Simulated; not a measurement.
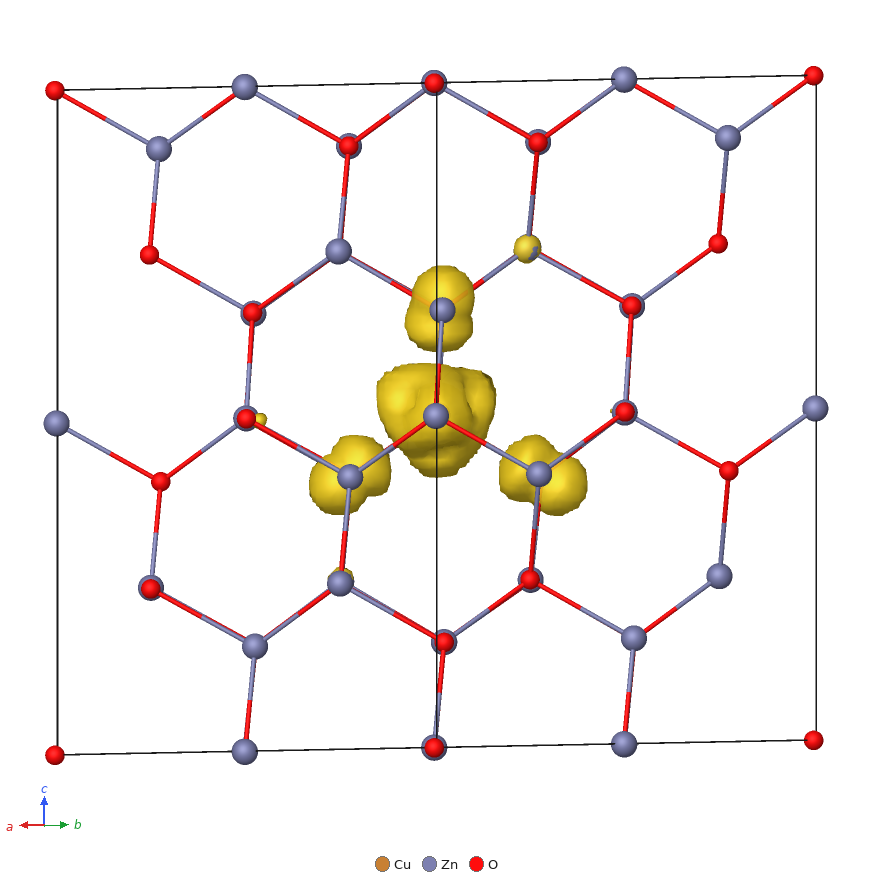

Figure. Cu on a zinc site in ZnO (64-site supercell, relaxed). Density of the Kohn–Sham states between −0.25 and +0.25 eV from the Fermi level, scaled to one electron: yellow surface at 0.015 1/Å³, in the supercell (defect at the centre) seen along [110].

Host space group P4_2/mnm; k mesh 2×2×2, Gaussian smearing of 0.05 eV; spin-polarised. The host cell comes from a database of computed structures, not from a measurement. Periodic copies of the defect are only 8.5 Å apart, so its states may overlap. The defect started at one place with small seeded moments; other sites and spin states weren't tried.

Method: DFT PBE, scalar-relativistic, plane waves, PAW.

Core electrons are frozen (PAW), so the fields are smoothed inside the atomic spheres.

Is this a localised defect state, and where does it sit?

The summed density of these states is localised: about 90 % of it stands above the even share that like atoms far from the site hold, and about 85 % lies on the five atoms within 2.1 Å of the site, out of 64. The largest shares are on the Cu atom at the site (55 %), two O atoms 2.1 Å from the site (15 % together) and two O atoms 1.9 Å from the site (15 % together). Shares are sums over atomic cells sized by the Bader volumes. Projected on a minimal set of atomic orbitals, a measure other than the cells, its character is Cu 3d (55 %) and O 2p (40 %). The window holds 2.5 one-electron states a cell. The perfect supercell's gap on this k mesh is 0.8 eV (semilocal functionals narrow gaps, and a coarse mesh can miss the band edges).

Cost: 4 timed runs behind this (inputs of 64 atoms) took 14 s to 4.7 min of wall time each, on 8 threads of AMD EPYC 7R43 (Zen 3). Launch command: `dft run input.yaml --threads 8 --pin off --max-ram 16384MiB --backend cpu --events-out ev --progress --plain --runs-dir out`. The machines were shared with other jobs. The program was a development build.
